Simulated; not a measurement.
System: HgS, space group F-43m (No. 216).

Input of the run:
```
crystal:
  lattice:
    - [0.0, 2.9379056939, 2.9379056939]
    - [2.9379056939, 0.0, 2.9379056939]
    - [2.9379056939, 2.9379056939, 0.0]
  atoms:
    - { symbol: Hg, position: [0.0, 0.0, 0.0] }
    - { symbol: S, position: [0.75, 0.75, 0.75] }
basis:
  ecutwfc: 420
  ecutrho_ratio: 4
kpoints:
  mp_grid: { grid: [10, 10, 10] }
hamiltonian:
  xc: pbesol
scf:
  occupations: { method: gaussian, width: 0.15 }
output: {}
phonons:
  method: fd
  supercell: [2, 2, 2]
  qpath:
    path:
      - [[0.0, 0.0, 0.0], [-0.5, -0.5, 0.0], [-0.375, -0.375, 0.25]]
      - [[-0.375, 0.0, 0.375], [0.0, 0.0, 0.0], [0.0, 0.0, 0.5], [-0.5, -0.25, 0.25], [-0.5, -0.5, 0.0]]
    npoints: 6
  temperatures: { t_min: 0, t_max: 1000, t_step: 100 }
```

Launched with:
```bash
dft run input.yaml --threads 4 --pin off --max-ram 7168MiB --backend cpu --events-out ev --progress --plain --runs-dir out
```

Method: plane-wave density functional theory, PAW datasets, Gaussian smearing 0.15 eV: harmonic lattice thermodynamics at fixed volume from displacements in the supercell given; kB is Boltzmann's constant. Level: PBEsol, no spin polarisation.

| setting | value |
| --- | --- |
| PAW set | soft_2 |
| wave cutoff | 420 eV |
| k mesh of unit cell | 10×10×10 |
| supercell | (2, 2, 2) |

Predict the phonon free energy, phonon entropy and phonon heat capacity against temperature. The temperature takes the values 100, 200, 300, 400, 500, 600, 700, 800, 900, 1000 K.

The phonon free energy falls from 16 meV/atom at temperature 100 K to −500 meV/atom at 1000 K. The phonon entropy rises from 2.515 kB/atom at temperature 100 K to 8.812 kB/atom at 1000 K. The phonon heat capacity rises from 2.031 kB/atom at temperature 100 K to 2.984 kB/atom at 1000 K. The zero point phonon energy is 26.9 meV/atom.

| temperature (K) | phonon free energy (meV/atom) | phonon entropy (kB/atom) | phonon heat capacity (kB/atom) |
| --- | --- | --- | --- |
| 100 | 16 | 2.515 | 2.031 |
| 200 | −13 | 4.162 | 2.654 |
| 300 | −54 | 5.278 | 2.834 |
| 400 | −104 | 6.104 | 2.904 |
| 500 | −159 | 6.756 | 2.938 |
| 600 | −220 | 7.294 | 2.956 |
| 700 | −285 | 7.750 | 2.968 |
| 800 | −353 | 8.147 | 2.975 |
| 900 | −425 | 8.498 | 2.980 |
| 1000 | −500 | 8.812 | 2.984 |

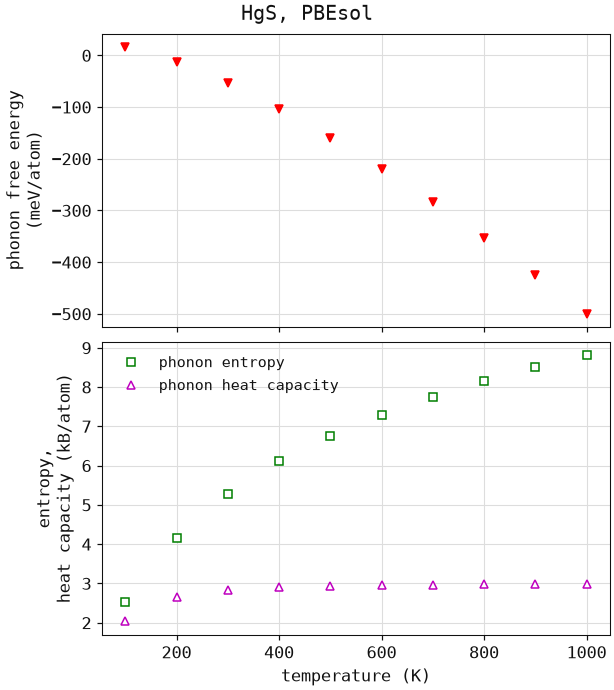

Note: a metal or a gap under 0.1 eV, low and unstable modes depend on mesh and smearing.

Run time: the PBEsol phonon run behind this needed 56 s (wall time) on 4 threads of Arm Neoverse V2, with a peak memory of 1.9 GiB. The host was shared, and the program was a development build.
